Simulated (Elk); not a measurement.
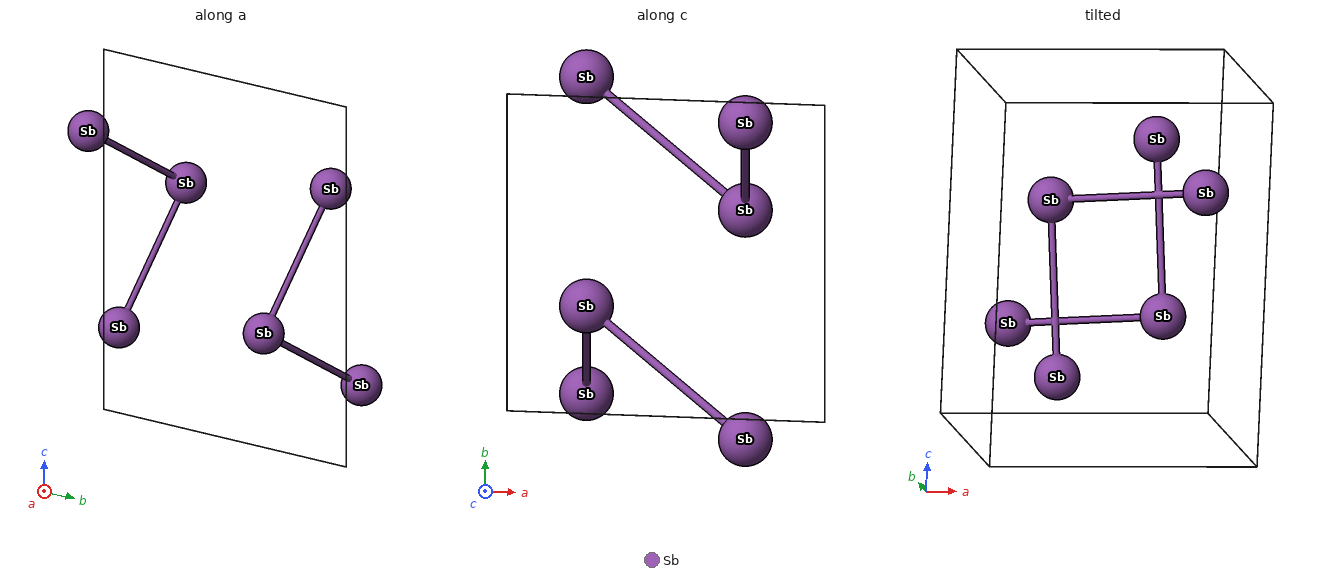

The figure gives a ball-and-stick picture of the atoms, viewed along the a axis, along the c axis and slightly off an axis. One conventional unit cell is framed, with atoms on its boundary repeated.

Cell: a = 4.422 Å, b = 4.529 Å, c = 6.540 Å, α = 103.35°, β = 91.32°, γ = 91.71°.

Connected in the drawing: Sb–Sb up to 3.25 Å (cut-off distances).

### How many atoms belong to the cell?

4 (antimony), counting shared atoms by their share.

### Space group?

P-1 (No. 2), with Sb on 2i and Sb on 2i.

### What kind of network do the bonds form?

The bonds build Sb chains along [100].

Origin of the cell: a structure listed in the Materials Project. The cell was then strained or its atoms displaced on purpose. It was the input of a calculation with Elk.

The Elk run behind this (4 atoms in its input) took 5.2 min of wall time on one thread of Intel Xeon Platinum 8488C (Sapphire Rapids). The command was `OMP_NUM_THREADS=1 elk`. The host was shared with other jobs, which can slow a run.
